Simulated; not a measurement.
Field-gradient calculation of NaVAsO$_{5}$ (part 3 of 3)

NaVAsO$_{5}$ (P2₁/c, 32 atoms in the cell); DFT, PBE, plane-wave PAW, default files, scalar-relativistic, spin-polarised; cutoff 420 eV, 4×3×4 k-mesh, Fermi–Dirac smearing of 0.02 eV, collinear spins. The structure derives from a Materials Project entry.

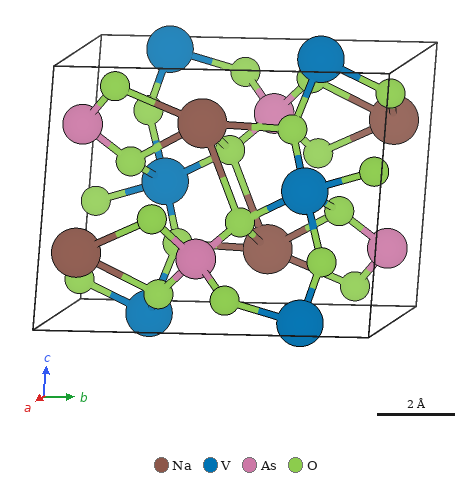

Figure 1. The input geometry (ball-and-stick view of the cell of the calculation, seen slightly off an axis).

File populations.tsv
```
# site	symbol	l	j	q_up	q_dn
# orbitals = lowdin
# n_electrons = 268.000000
# spilling = 0.005089
0	Na	0_2S	-	0.996938	0.996925
0	Na	0_3S	-	0.126014	0.122858
0	Na	1_2P	-	2.998912	2.998934
1	Na	0_2S	-	0.996938	0.996925
1	Na	0_3S	-	0.126014	0.122858
1	Na	1_2P	-	2.998912	2.998934
2	Na	0_2S	-	0.996938	0.996925
2	Na	0_3S	-	0.126014	0.122858
2	Na	1_2P	-	2.998912	2.998934
3	Na	0_2S	-	0.996938	0.996925
3	Na	0_3S	-	0.126014	0.122858
3	Na	1_2P	-	2.998912	2.998934
4	V	0_3S	-	0.994495	0.994693
4	V	0_4S	-	0.193079	0.186878
4	V	1_3P	-	2.993225	2.993472
4	V	2_3D	-	2.138970	1.106247
5	V	0_3S	-	0.994495	0.994693
5	V	0_4S	-	0.193079	0.186878
5	V	1_3P	-	2.993225	2.993472
5	V	2_3D	-	2.138970	1.106247
6	V	0_3S	-	0.994495	0.994693
6	V	0_4S	-	0.193079	0.186878
6	V	1_3P	-	2.993225	2.993472
6	V	2_3D	-	2.138970	1.106247
7	V	0_3S	-	0.994495	0.994693
7	V	0_4S	-	0.193079	0.186878
7	V	1_3P	-	2.993225	2.993472
7	V	2_3D	-	2.138970	1.106247
8	As	0_4S	-	0.562816	0.553433
8	As	1_4P	-	1.016576	1.005139
8	As	2_3D	-	4.998245	4.998245
9	As	0_4S	-	0.562816	0.553433
9	As	1_4P	-	1.016576	1.005139
9	As	2_3D	-	4.998245	4.998245
10	As	0_4S	-	0.562816	0.553433
10	As	1_4P	-	1.016576	1.005139
10	As	2_3D	-	4.998245	4.998245
11	As	0_4S	-	0.562816	0.553433
11	As	1_4P	-	1.016576	1.005139
11	As	2_3D	-	4.998245	4.998245
12	O	0_2S	-	0.880943	0.880132
12	O	1_2P	-	2.512573	2.503846
13	O	0_2S	-	0.880943	0.880132
13	O	1_2P	-	2.512573	2.503846
14	O	0_2S	-	0.880943	0.880132
14	O	1_2P	-	2.512573	2.503846
15	O	0_2S	-	0.880943	0.880132
15	O	1_2P	-	2.512573	2.503846
16	O	0_2S	-	0.886464	0.885460
16	O	1_2P	-	2.493373	2.494432
17	O	0_2S	-	0.886464	0.885460
17	O	1_2P	-	2.493373	2.494432
18	O	0_2S	-	0.886464	0.885460
18	O	1_2P	-	2.493373	2.494432
19	O	0_2S	-	0.886464	0.885460
19	O	1_2P	-	2.493373	2.494432
20	O	0_2S	-	0.901866	0.902976
20	O	1_2P	-	2.342901	2.444171
21	O	0_2S	-	0.901866	0.902976
21	O	1_2P	-	2.342901	2.444171
22	O	0_2S	-	0.901866	0.902976
22	O	1_2P	-	2.342901	2.444171
23	O	0_2S	-	0.901866	0.902976
23	O	1_2P	-	2.342901	2.444171
24	O	0_2S	-	0.888347	0.887246
24	O	1_2P	-	2.503466	2.498463
25	O	0_2S	-	0.888347	0.887246
25	O	1_2P	-	2.503466	2.498463
26	O	0_2S	-	0.888347	0.887246
26	O	1_2P	-	2.503466	2.498463
27	O	0_2S	-	0.888347	0.887246
27	O	1_2P	-	2.503466	2.498463
28	O	0_2S	-	0.885128	0.883918
28	O	1_2P	-	2.510218	2.497046
29	O	0_2S	-	0.885128	0.883918
29	O	1_2P	-	2.510218	2.497046
30	O	0_2S	-	0.885128	0.883918
30	O	1_2P	-	2.510218	2.497046
31	O	0_2S	-	0.885128	0.883918
31	O	1_2P	-	2.510218	2.497046
```

File rho_z.tsv
```
# z_ang	rho[e/angstrom^3]	rho_spin[e/angstrom^3]
# format = dft-planar-average/11
# lattice	6.807046000	0.000000000	0.000000000
# lattice	0.000000000	8.879776000	0.000000000
# lattice	-3.004395000	0.000000000	6.559072000
# sites	32
# site	11	0.949317883	5.128345913	1.529910103
# site	11	4.355530617	0.688457913	1.749625897
# site	11	2.853333117	3.751430087	5.029161897
# site	11	-0.552879617	8.191318087	4.809446103
# site	23	3.512660533	6.585685870	3.392155266
# site	23	-1.212207033	2.145797870	6.446452734
# site	23	0.289990467	2.294090130	3.166916734
# site	23	5.014858033	6.733978130	0.112619266
# site	33	-0.551769877	5.024683408	4.904421466
# site	33	2.852223377	0.584795408	4.934186534
# site	33	4.354420877	3.855092592	1.654650534
# site	33	0.950427623	8.294980592	1.624885466
# site	8	0.218502056	6.154776980	5.945483933
# site	8	2.081951444	1.714888980	3.893124067
# site	8	3.584148944	2.724999020	0.613588067
# site	8	1.720699556	7.164887020	2.665947933
# site	8	3.183337911	4.806134361	2.494598736
# site	8	2.121510589	0.366246361	0.784937264
# site	8	0.619313089	4.073641639	4.064473264
# site	8	1.681140411	8.513529639	5.774134736
# site	8	2.861610201	6.134477813	4.924452872
# site	8	-0.561156701	1.694589813	4.914155128
# site	8	0.941040799	2.745298187	1.634619128
# site	8	4.363807701	7.185186187	1.644916872
# site	8	3.940630226	8.499579511	3.996954177
# site	8	-1.640176726	4.059691511	5.841653823
# site	8	-0.137979226	0.380196489	2.562117823
# site	8	5.442827726	4.820084489	0.717418177
# site	8	0.124681701	7.284169051	0.506078318
# site	8	5.180166799	2.844281051	2.773457682
# site	8	3.677969299	1.595606949	6.052993682
# site	8	-1.377515799	6.035494949	3.785614318
0.000000	6.353710e-1	4.331500e-2
0.144288	6.323190e-1	3.942878e-2
0.288577	6.248682e-1	2.983743e-2
0.432865	6.146200e-1	1.907395e-2
0.577153	5.989774e-1	1.080547e-2
0.721442	5.733675e-1	5.990460e-3
0.865730	5.368926e-1	3.621962e-3
1.010018	5.014175e-1	2.322300e-3
1.154307	5.018673e-1	1.186663e-3
1.298595	5.866055e-1	-8.855331e-5
1.442883	7.744125e-1	-1.452961e-3
1.587172	1.010005e0	-2.723488e-3
1.731460	1.176670e0	-3.544468e-3
1.875748	1.176670e0	-3.544468e-3
2.020037	1.010005e0	-2.723488e-3
2.164325	7.744125e-1	-1.452961e-3
2.308613	5.866055e-1	-8.855331e-5
2.452902	5.018673e-1	1.186663e-3
2.597190	5.014175e-1	2.322300e-3
2.741479	5.368926e-1	3.621962e-3
2.885767	5.733675e-1	5.990460e-3
3.030055	5.989774e-1	1.080547e-2
3.174344	6.146200e-1	1.907395e-2
3.318632	6.248682e-1	2.983743e-2
3.462920	6.323190e-1	3.942878e-2
3.607209	6.353710e-1	4.331500e-2
3.751497	6.323190e-1	3.942878e-2
3.895785	6.248682e-1	2.983743e-2
4.040074	6.146200e-1	1.907395e-2
4.184362	5.989774e-1	1.080547e-2
4.328650	5.733675e-1	5.990460e-3
4.472939	5.368926e-1	3.621962e-3
4.617227	5.014175e-1	2.322300e-3
4.761515	5.018673e-1	1.186663e-3
4.905804	5.866055e-1	-8.855331e-5
5.050092	7.744125e-1	-1.452961e-3
5.194380	1.010005e0	-2.723488e-3
5.338669	1.176670e0	-3.544468e-3
5.482957	1.176670e0	-3.544468e-3
5.627245	1.010005e0	-2.723488e-3
5.771534	7.744125e-1	-1.452961e-3
5.915822	5.866055e-1	-8.855331e-5
6.060110	5.018673e-1	1.186663e-3
6.204399	5.014175e-1	2.322300e-3
6.348687	5.368926e-1	3.621962e-3
6.492975	5.733675e-1	5.990460e-3
6.637264	5.989774e-1	1.080547e-2
6.781552	6.146200e-1	1.907395e-2
6.925840	6.248682e-1	2.983743e-2
7.070129	6.323190e-1	3.942878e-2
```

File v_z.tsv
```
# z_ang	v_es[eV]	v_tot_up[eV]	v_tot_dn[eV]
# format = dft-planar-average/11
# xc	pbe
# density_cutoff_ev	1680
# datasets	Na=:simpson_from_first_knot:soft	V=:simpson_from_first_knot:soft	As=:simpson_from_first_knot:soft	O=:simpson_from_first_knot:soft
# lattice	6.807046000	0.000000000	0.000000000
# lattice	0.000000000	8.879776000	0.000000000
# lattice	-3.004395000	0.000000000	6.559072000
# sites	32
# site	11	0.949317883	5.128345913	1.529910103
# site	11	4.355530617	0.688457913	1.749625897
# site	11	2.853333117	3.751430087	5.029161897
# site	11	-0.552879617	8.191318087	4.809446103
# site	23	3.512660533	6.585685870	3.392155266
# site	23	-1.212207033	2.145797870	6.446452734
# site	23	0.289990467	2.294090130	3.166916734
# site	23	5.014858033	6.733978130	0.112619266
# site	33	-0.551769877	5.024683408	4.904421466
# site	33	2.852223377	0.584795408	4.934186534
# site	33	4.354420877	3.855092592	1.654650534
# site	33	0.950427623	8.294980592	1.624885466
# site	8	0.218502056	6.154776980	5.945483933
# site	8	2.081951444	1.714888980	3.893124067
# site	8	3.584148944	2.724999020	0.613588067
# site	8	1.720699556	7.164887020	2.665947933
# site	8	3.183337911	4.806134361	2.494598736
# site	8	2.121510589	0.366246361	0.784937264
# site	8	0.619313089	4.073641639	4.064473264
# site	8	1.681140411	8.513529639	5.774134736
# site	8	2.861610201	6.134477813	4.924452872
# site	8	-0.561156701	1.694589813	4.914155128
# site	8	0.941040799	2.745298187	1.634619128
# site	8	4.363807701	7.185186187	1.644916872
# site	8	3.940630226	8.499579511	3.996954177
# site	8	-1.640176726	4.059691511	5.841653823
# site	8	-0.137979226	0.380196489	2.562117823
# site	8	5.442827726	4.820084489	0.717418177
# site	8	0.124681701	7.284169051	0.506078318
# site	8	5.180166799	2.844281051	2.773457682
# site	8	3.677969299	1.595606949	6.052993682
# site	8	-1.377515799	6.035494949	3.785614318
0.000000	6.107535e0	-3.737411e0	-3.549140e0
0.144288	5.805383e0	-4.026669e0	-3.841940e0
0.288577	5.095780e0	-4.679403e0	-4.514718e0
0.432865	4.393209e0	-5.273350e0	-5.143579e0
0.577153	3.940721e0	-5.600683e0	-5.499776e0
0.721442	3.783548e0	-5.679994e0	-5.602293e0
0.865730	3.862984e0	-5.598945e0	-5.546724e0
1.010018	4.077559e0	-5.457673e0	-5.427301e0
1.154307	4.199530e0	-5.501163e0	-5.489775e0
1.298595	4.212756e0	-5.685397e0	-5.688710e0
1.442883	4.138432e0	-5.917070e0	-5.927144e0
1.587172	3.935418e0	-6.233065e0	-6.246734e0
1.731460	3.708814e0	-6.512771e0	-6.527876e0
1.875748	3.708814e0	-6.512771e0	-6.527876e0
2.020037	3.935418e0	-6.233065e0	-6.246734e0
2.164325	4.138432e0	-5.917070e0	-5.927144e0
2.308613	4.212756e0	-5.685397e0	-5.688710e0
2.452902	4.199530e0	-5.501163e0	-5.489775e0
2.597190	4.077559e0	-5.457673e0	-5.427301e0
2.741479	3.862984e0	-5.598945e0	-5.546724e0
2.885767	3.783548e0	-5.679994e0	-5.602293e0
3.030055	3.940721e0	-5.600683e0	-5.499776e0
3.174344	4.393209e0	-5.273350e0	-5.143579e0
3.318632	5.095780e0	-4.679403e0	-4.514718e0
3.462920	5.805383e0	-4.026669e0	-3.841940e0
3.607209	6.107535e0	-3.737411e0	-3.549140e0
3.751497	5.805383e0	-4.026669e0	-3.841940e0
3.895785	5.095780e0	-4.679403e0	-4.514718e0
4.040074	4.393209e0	-5.273350e0	-5.143579e0
4.184362	3.940721e0	-5.600683e0	-5.499776e0
4.328650	3.783548e0	-5.679994e0	-5.602293e0
4.472939	3.862984e0	-5.598945e0	-5.546724e0
4.617227	4.077559e0	-5.457673e0	-5.427301e0
4.761515	4.199530e0	-5.501163e0	-5.489775e0
4.905804	4.212756e0	-5.685397e0	-5.688710e0
5.050092	4.138432e0	-5.917070e0	-5.927144e0
5.194380	3.935418e0	-6.233065e0	-6.246734e0
5.338669	3.708814e0	-6.512771e0	-6.527876e0
5.482957	3.708814e0	-6.512771e0	-6.527876e0
5.627245	3.935418e0	-6.233065e0	-6.246734e0
5.771534	4.138432e0	-5.917070e0	-5.927144e0
5.915822	4.212756e0	-5.685397e0	-5.688710e0
6.060110	4.199530e0	-5.501163e0	-5.489775e0
6.204399	4.077559e0	-5.457673e0	-5.427301e0
6.348687	3.862984e0	-5.598945e0	-5.546724e0
6.492975	3.783548e0	-5.679994e0	-5.602293e0
6.637264	3.940721e0	-5.600683e0	-5.499776e0
6.781552	4.393209e0	-5.273350e0	-5.143579e0
6.925840	5.095780e0	-4.679403e0	-4.514718e0
7.070129	5.805383e0	-4.026669e0	-3.841940e0
```

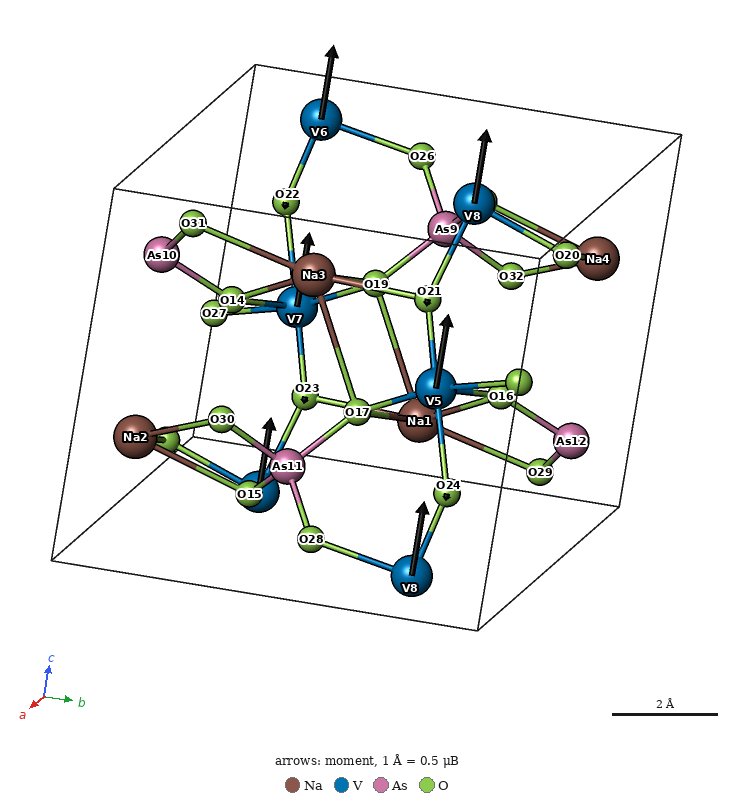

Figure 2. Magnetic moments of the sites as black arrows (ball-and-stick view of the cell of the calculation, seen at an oblique angle; atoms are numbered from 1 in the order of the input); small moments hardly show. The run is collinear, so the axis drawn is arbitrary. Site moments: all 4 V atoms (0.73 μB); O21, O22, O23, O24 (−0.08 μB). They are counted near the atoms and needn't add up to the moment of the cell.

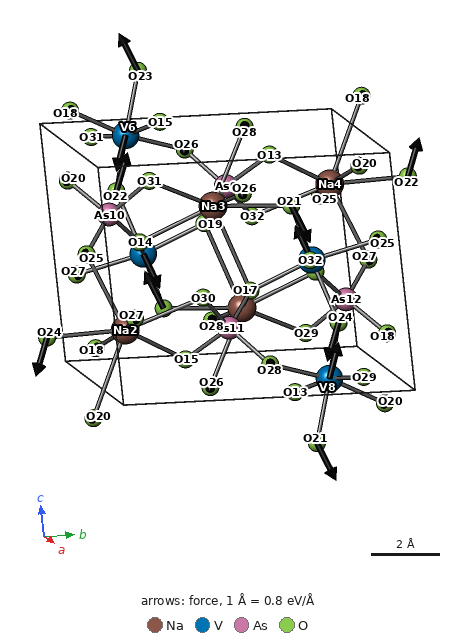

Figure 3. Forces on the atoms as black arrows (ball-and-stick view of the cell of the calculation, seen slightly off an axis; bonded neighbours outside the cell are drawn too; atoms are numbered from 1 in the order of the input); the smallest are left out. The largest act on O21, O22, O23, O24 (1.01 eV/Å); all 4 V atoms (0.93 eV/Å). The geometry is not a stationary point of this energy.

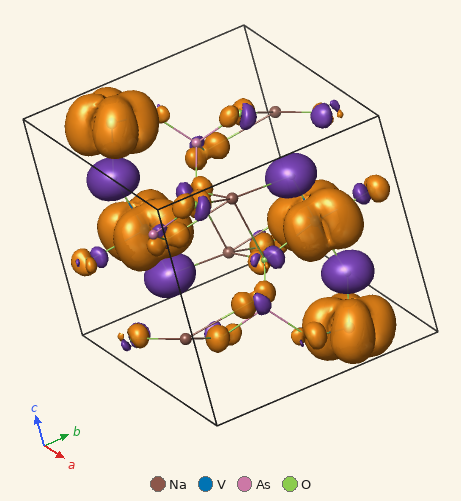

Figure 4. Isosurfaces of the spin density (up minus down) at +0.01 (orange) and −0.01 e/Å³ (purple), seen at an oblique angle. Sticks mark near contacts. The outline is the cell set on symmetry axes. The cell of the calculation (32 atoms) carries 4.0 μB net. The plotted fields are those of the smooth pseudo-waves, so they aren't physical inside the PAW spheres.

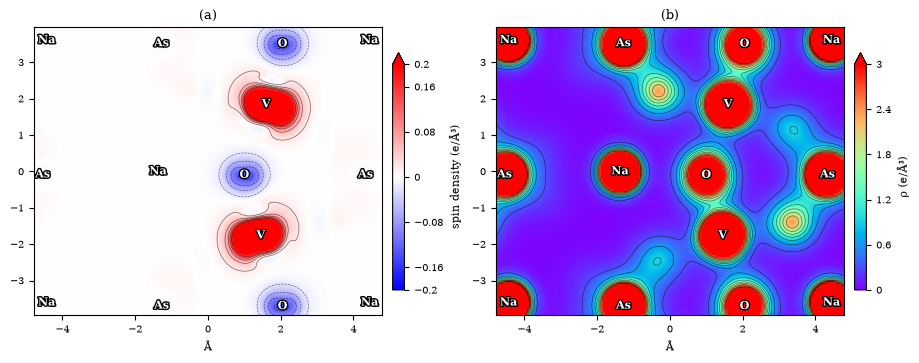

Figure 5. (a) spin density (up minus down); (b) valence pseudo-density on the (100) plane of the conventional cell. The section cuts through Na, V, As and O sites. V–O (1.72 Å): the density is about 1.3 e/Å³ at the midpoint. Na–O (2.39 Å): ρ is about 0.13 e/Å³ halfway. Away from the nuclei the density in this plane falls to 0.01 e/Å³ at its lowest. The cell of the calculation (32 atoms) carries 4.0 μB net.

The run was set up as follows.

Input file
```yaml
crystal:
  lattice:
    - [6.807046, 0.0, 0.0]
    - [0.0, 8.879776, 0.0]
    - [-3.004395, 0.0, 6.559072]
  atoms:
    - { symbol: Na, position: [0.24241, 0.577531, 0.233251] }
    - { symbol: Na, position: [0.75759, 0.077531, 0.266749] }
    - { symbol: Na, position: [0.75759, 0.422469, 0.766749] }
    - { symbol: Na, position: [0.24241, 0.922469, 0.733251] }
    - { symbol: V, position: [0.744294, 0.74165, 0.51717], spin: 1.0 }
    - { symbol: V, position: [0.255706, 0.24165, 0.98283], spin: 1.0 }
    - { symbol: V, position: [0.255706, 0.25835, 0.48283], spin: 1.0 }
    - { symbol: V, position: [0.744294, 0.75835, 0.01717], spin: 1.0 }
    - { symbol: As, position: [0.248964, 0.565857, 0.747731] }
    - { symbol: As, position: [0.751036, 0.065857, 0.752269] }
    - { symbol: As, position: [0.751036, 0.434143, 0.252269] }
    - { symbol: As, position: [0.248964, 0.934143, 0.247731] }
    - { symbol: O, position: [0.432176, 0.693123, 0.906452] }
    - { symbol: O, position: [0.567824, 0.193123, 0.593548] }
    - { symbol: O, position: [0.567824, 0.306877, 0.093548] }
    - { symbol: O, position: [0.432176, 0.806877, 0.406452] }
    - { symbol: O, position: [0.635517, 0.541245, 0.380328] }
    - { symbol: O, position: [0.364483, 0.041245, 0.119672] }
    - { symbol: O, position: [0.364483, 0.458755, 0.619672] }
    - { symbol: O, position: [0.635517, 0.958755, 0.880328] }
    - { symbol: O, position: [0.75176, 0.690837, 0.750785] }
    - { symbol: O, position: [0.24824, 0.190837, 0.749215] }
    - { symbol: O, position: [0.24824, 0.309163, 0.249215] }
    - { symbol: O, position: [0.75176, 0.809163, 0.250785] }
    - { symbol: O, position: [0.847863, 0.957184, 0.609378] }
    - { symbol: O, position: [0.152137, 0.457184, 0.890622] }
    - { symbol: O, position: [0.152137, 0.042816, 0.390622] }
    - { symbol: O, position: [0.847863, 0.542816, 0.109378] }
    - { symbol: O, position: [0.052371, 0.82031, 0.077157] }
    - { symbol: O, position: [0.947629, 0.32031, 0.422843] }
    - { symbol: O, position: [0.947629, 0.17969, 0.922843] }
    - { symbol: O, position: [0.052371, 0.67969, 0.577157] }
magnetization:
  spin_polarized: true
kpoints:
  mp_grid: { grid: [4, 3, 4] }
scf:
  occupations: { method: fermi_dirac, width: 0.02 }
hamiltonian:
  xc: pbe
  pseudopotentials: { kind: paw }
output:
  forces: true
  stress: true
  populations: true
  efg:
    quadrupole_moments_barn: { Na: 0.104, V: -0.052, As: 0.311, O: -0.02558 }
    contact_densities: true
  write_density: true
  write_potential: true
  elf: true
  volumetric_format: npy
```

Launched with:
```bash
dft run input.yaml --threads 4 --pin off --max-ram 10240MiB --backend cpu --events-out ev --progress --plain --runs-dir out
```

Summary

```json
{"quantity": "outcome", "value": "converged"}
{"quantity": "space group (tolerance 0.01 Å)", "value": "P2₁/c (14)"}
{"quantity": "electrons treated", "value": "268"}
{"quantity": "free energy", "value": "−48377.6696 eV"}
{"quantity": "Fermi energy", "value": "7.361 eV"}
{"quantity": "net moment of the cell", "value": "4.00 μB"}
{"quantity": "integrated absolute moment", "value": "4.95 μB"}
{"quantity": "pressure", "value": "−3.14 GPa"}
{"quantity": "field gradient V_zz (10²¹ V/m²)", "value": "Na 1.06, Na 1.06, Na 1.06, Na 1.06, V −2.02, V −2.02, V −2.02, V −2.02 (the first 8 of 32 sites)"}
{"quantity": "largest force (length of the vector)", "value": "1.006 eV/Å"}
{"quantity": "hardware", "value": "4 threads of Intel Xeon (Sapphire Rapids), 64 GiB of memory available, shared host"}
{"quantity": "wall time", "value": "2 min (CPU time 7.5 min)"}
{"quantity": "peak memory", "value": "2.9 GiB"}
```

Notes

The electronic state found may not be the lowest one. Warnings of the run: another magnetic order may lie lower.
